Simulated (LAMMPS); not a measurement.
**BN: single-point calculation**

The run: single-point calculation of BN (F-43m, 2 atoms in the cell). Method and program: classical potential BN.extep (style extep) (LAMMPS 22 Jul 2025 update 4).

The structure derives from an entry of the Crystallography Open Database.

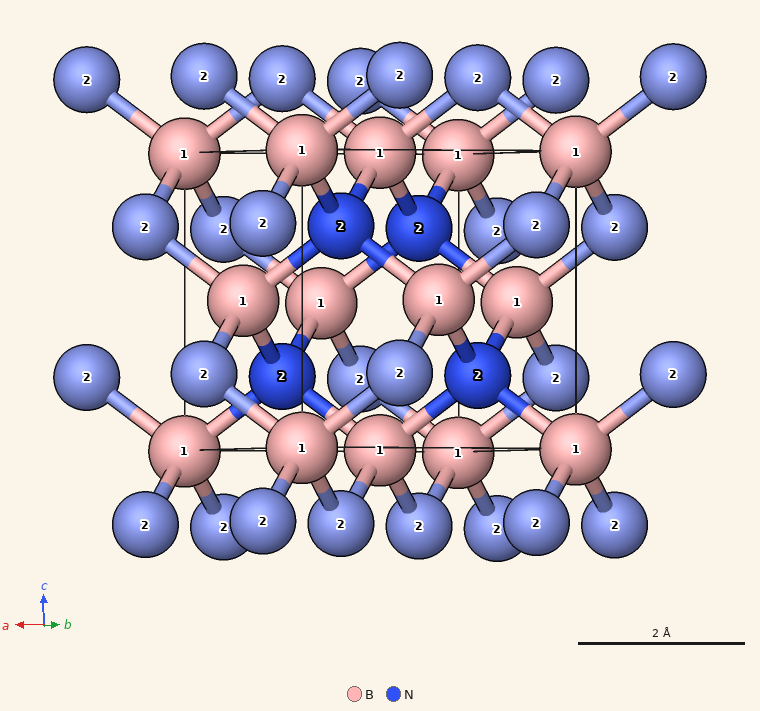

Figure 1. The structure (ball-and-stick view of the cell 4 times as large as that of the calculation, set on its symmetry axes, seen at an oblique angle; neighbours outside the cell are drawn fainter; atoms are numbered from 1 in the order of the input). Near neighbours in the crystal (not all of them lie inside the picture): B has 4 N at 1.56 Å; N has 4 B at 1.56 Å.

### Input file
```
units metal
boundary p p p
atom_style atomic
read_data data.lmp
pair_style extep
pair_coeff * * BN.extep B N
thermo_style custom step pe press pxx pyy pzz pyz pxz pxy vol fmax
thermo_modify format float %.8f
dump 1 all custom 1 dump.lmp id type x y z fx fy fz
dump_modify 1 sort id format float %.8f
run 0
```

### File data.lmp
```
crystal

2 atoms
2 atom types

0.0 2.54041750 xlo xhi
0.0 2.20006608 ylo yhi
0.0 2.07424220 zlo zhi
1.27020877 1.27020875 0.73335535 xy xz yz

Masses

1 10.8100
2 14.0070

Atoms

1 1 0.01863142 0.01613530 0.01521249
2 2 1.28884019 0.74949067 0.53377306
```

Run on 1 thread of Intel Xeon @ 2.50GHz (Skylake/Cascade Lake), 189 GiB of memory available, shared host.

Run as:
```bash
lmp -in in.lmp -log none -nocite
```

### The program's output
```
using 1 OpenMP thread(s) per MPI task
Reading data file ...
  triclinic box = (0 0 0) to (2.5404175 2.2000661 2.0742422) with tilt (1.2702088 1.2702088 0.73335535)
WARNING: Triclinic box skew is large. LAMMPS will run inefficiently. (src/src/domain.cpp:221)
  1 by 1 by 1 MPI processor grid
  reading atoms ...
  2 atoms
  read_data CPU = 0.001 seconds
WARNING: No fixes with time integration, atoms won't move
Neighbor list info ...
  max neighbors/atom: 2000, page size: 100000
  master list distance cutoff = 4.2
  ghost atom cutoff = 4.2
  binsize = 2.1, bins = 3 2 1
  1 neighbor lists, perpetual/occasional/extra = 1 0 0
  (1) pair extep, perpetual
      attributes: full, newton on, ghost
      pair build: full/bin/ghost
      stencil: full/ghost/bin/3d
      bin: standard
Setting up Verlet run ...
  Unit style    : metal
  Current step  : 0
  Time step     : 0.001
Per MPI rank memory allocation (min/avg/max) = 3.111 | 3.111 | 3.111 Mbytes
   Step         PotEng         Press           Pxx            Pyy            Pzz            Pyz            Pxz            Pxy           Volume          Fmax
         0  -13.47788402 -112226.07860399 -112226.13890566 -112226.06502112 -112226.03188520 -0.01131563 -0.02574160 -0.06036372 11.59311881 0.00000070
Loop time of 2.997e-06 on 1 procs for 0 steps with 2 atoms

100.1% CPU use with 1 MPI tasks x 1 OpenMP threads

MPI task timing breakdown:
Section |  min time  |  avg time  |  max time  |%varavg| %total
---------------------------------------------------------------
Pair    | 0          | 0          | 0          |   0.0 |  0.00
Neigh   | 0          | 0          | 0          |   0.0 |  0.00
Comm    | 0          | 0          | 0          |   0.0 |  0.00
Output  | 0          | 0          | 0          |   0.0 |  0.00
Modify  | 0          | 0          | 0          |   0.0 |  0.00
Other   |            | 2.997e-06  |            |       |100.00

Nlocal:              2 ave           2 max           2 min
Histogram: 1 0 0 0 0 0 0 0 0 0
Nghost:            339 ave         339 max         339 min
Histogram: 1 0 0 0 0 0 0 0 0 0
Neighs:              0 ave           0 max           0 min
Histogram: 1 0 0 0 0 0 0 0 0 0
FullNghs:           92 ave          92 max          92 min
Histogram: 1 0 0 0 0 0 0 0 0 0

Total # of neighbors = 92
Ave neighs/atom = 46
Neighbor list builds = 0
Dangerous builds = 0
```

### Summary

| quantity | value |
| --- | --- |
| outcome | converged |
| space group (tolerance 0.01 Å) | F-43m (216) |
| potential energy | −13.4779 eV |
| pressure | −11.22 GPa |
| largest force (length of the vector) | under 0.001 eV/Å |
| wall time | 0.55 s |
| peak memory | 0.027 GiB |
